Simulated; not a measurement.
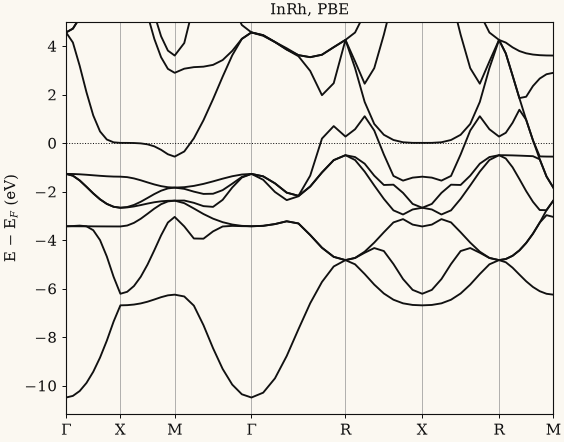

Write a caption that states what the plot shows.

Band structure of InRh, space group Pm-3m (No. 221), 2 atoms in the cell. Method: DFT, PBE, all-electron PAW with datasets made for the crystal, scalar-relativistic, no spin polarisation, 10×10×10 k mesh. Energies are counted from the Fermi level. The path runs straight from each named point to the next.

A metal: 2 bands cross the Fermi level along this path. At Γ the nearest levels lie 1.27 eV below and 4.56 eV above the Fermi level.

The cell is at 6 GPa in this functional.

Cost: the run behind this (2 atoms in its input) took 44 s of wall time on one thread (processor not recorded). The program was a development build.
